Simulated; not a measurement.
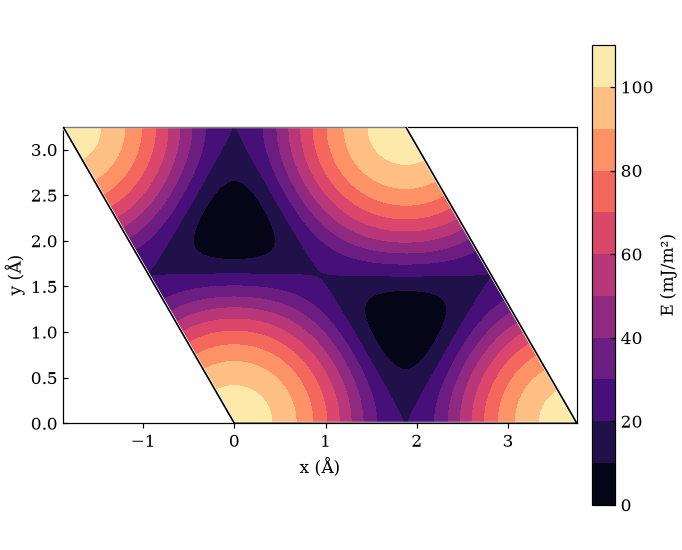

A bilayer of two ZrSe₂ sheets (1T type), the upper one turned by 180 degrees about the normal (6 atoms in the cell). The upper layer of a bilayer is slid over the lower one; relaxed at each slide: the heights of all atoms; the origin of the map has Se4 above Se3. Places are given modulo a cell vector. The map is drawn in real space over the plane of the slide. The grid has 6 × 6 points; 7 points were computed and 29 follow by symmetry. All energies are given in mJ/m² relative to the lowest grid point. This map comes from DFT PBE+D3(BJ), scalar-relativistic, plane waves, PAW. Settings: cutoff 420 eV, k-mesh 9×9×1, gaussian smearing 0.05 eV, no spin polarisation.

In the figure: filled contours, the outline of one cell of the plane. Between grid points the surface is interpolated.

The lowest grid point is at (2/6, 4/6) of the cell vectors; the map holds 2 wells of about this depth. The highest grid point, (0/6, 0/6) of the cell vectors, lies 106 mJ/m² above the lowest. On the interpolated surface the easiest way out of the lowest well to a well of about the same depth near (4/6, 2/6) of the cell vectors passes a barrier of about 20 mJ/m². Facing atoms of the upper layer at the lowest point: Se above Se of a deeper plane, the Zr behind them above Se; at the highest: Se above Se, the Zr behind them above Zr. The relaxed distance between the facing planes is 2.97 Å at the lowest and 3.46 Å at the highest point.

The scan is repeated rigidly (the distance between the facing planes is held at 3.11 Å); all else is set up alike. At a held distance the lowest stacking need not be the one that binds best once the distance relaxes.

Q: What does this change do to the map?

A: The lowest place stays at (2/6, 4/6) of the cell vectors. The span from the lowest to the highest grid point grows from 106 to 156 mJ/m². The easiest pass out of the lowest well goes from about 20 to about 15 mJ/m² on the interpolated surfaces. In the new map: facing atoms of the upper layer at the lowest point: Se above Se of a deeper plane, the Zr behind them above Se; at the highest: Se above Se, the Zr behind them above Zr.

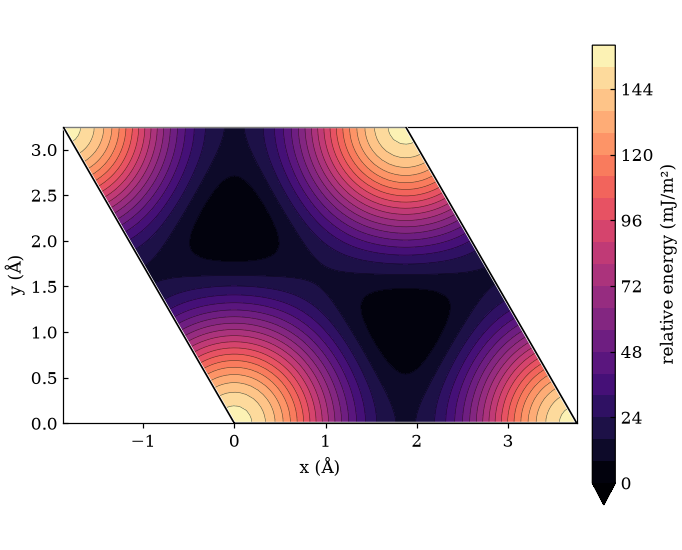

The map after the change, on a colour scale of its own. Drawn: filled contours, the outline of one cell of the plane. Between grid points the surface is interpolated.

PAW datasets: the set soft_1.

Run times: of two timed runs behind this (inputs of 6 atoms), the shorter took 5 min of wall time and the longer 52 min, on one thread of Arm Neoverse N1 or Intel Xeon Platinum 8259CL (Skylake/Cascade Lake). Launch command: `dft run input.yaml --threads 1 --pin off --max-ram 3072MiB --backend cpu --events-out ev --progress --plain --runs-dir out`. The hosts were shared, and the program was a development build.
